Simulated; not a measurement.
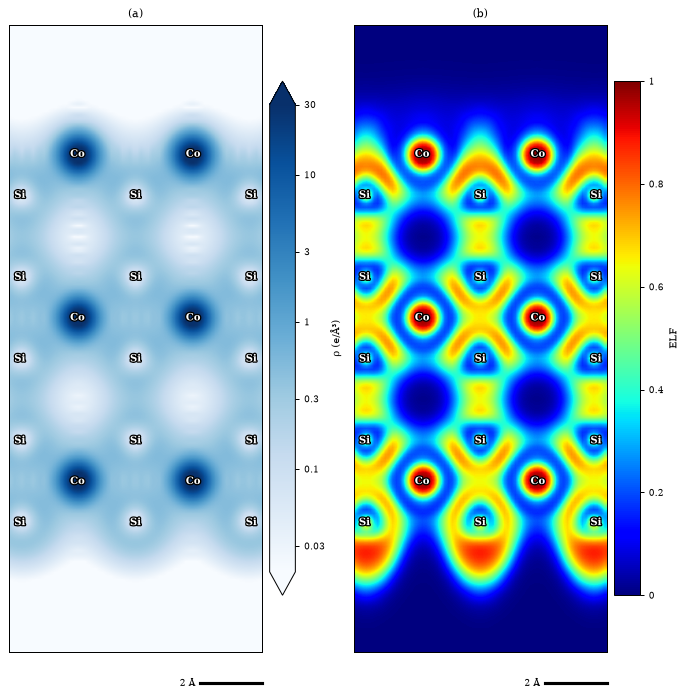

CoSi$_{2}$ (slab). (a) valence charge density (pseudo); (b) electron localisation function on the (010) plane of the calculation cell, a cut from vacuum to vacuum.

Not relaxed (largest force component 1.2 eV/Å); computed without spin polarisation.

Computed with DFT PBEsol, scalar-relativistic, plane waves, PAW.

In a PAW calculation such maps are meaningful between the atoms, not at the nuclei.

**Read the bonding off the picture.**

Atoms in the plane: Si and Co. Co–Si (2.30 Å): ρ is about 0.49 e/Å³ halfway; the ELF peaks at about 0.70 in the valence shell of Si, 0.9 Å from its nucleus, and is about 0.45 at the midpoint. The density dies away to nearly zero in the vacuum. The features right at Co lie inside the PAW spheres, where the map follows smoothed inner orbitals and isn't to be read closely.

Time and hardware: the PBEsol single point behind this (15 atoms in its input) needed 36 s of wall time on 2 threads of Arm Neoverse V2, with a peak memory of 0.85 GiB. The host was shared, and the program was a development build.
